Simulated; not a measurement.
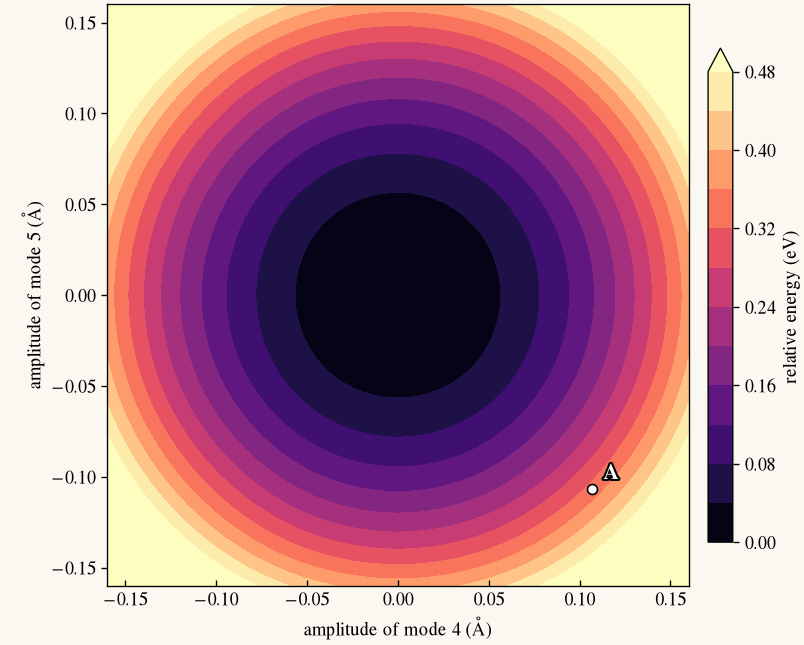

MoS2 (R-3m, No. 166; 3 atoms in the cell). 
- The energy is mapped over two normal modes frozen in (zone-centre modes of the 3-atom cell of this scan).
- The first coordinate is: amplitude of mode 4 (244 cm⁻¹), largest displacement; the second: amplitude of mode 5 (244 cm⁻¹), largest displacement.
- Nothing is relaxed (the cell and all other modes fixed).
- The scan uses a 7 × 7 grid; 16 points were computed and 33 follow by symmetry.
- Points are written as (first, second).
- Energies are in eV per cell, from the lowest grid point.
- The calculation used DFT PBEsol+D3(BJ), scalar-relativistic, plane waves, PAW. Settings: cutoff 420 eV, k-mesh 15×15×15, gaussian smearing 0.15 eV, no spin polarisation.

Drawn: filled contours, one colour for all values above the top of the scale, the point A. Between grid points the surface is interpolated.

Which way does the force act at A, and how strong is it?

A, at (0.107 Å, −0.107 Å), is not a stationary point. The computed force is 3.5 eV for each Å towards smaller values of the first coordinate and 3.5 eV for each Å towards larger values of the second coordinate.

PAW datasets: the set soft_1.

Timing: the run behind this (3 atoms in its input) took 27 min (wall time) on 2 threads of Arm Neoverse N1. The command was `dft run input.yaml --threads 2 --pin off --max-ram 4096MiB --backend cpu --events-out ev --progress --plain --runs-dir out`. The host was shared with other jobs. The program was a development build.
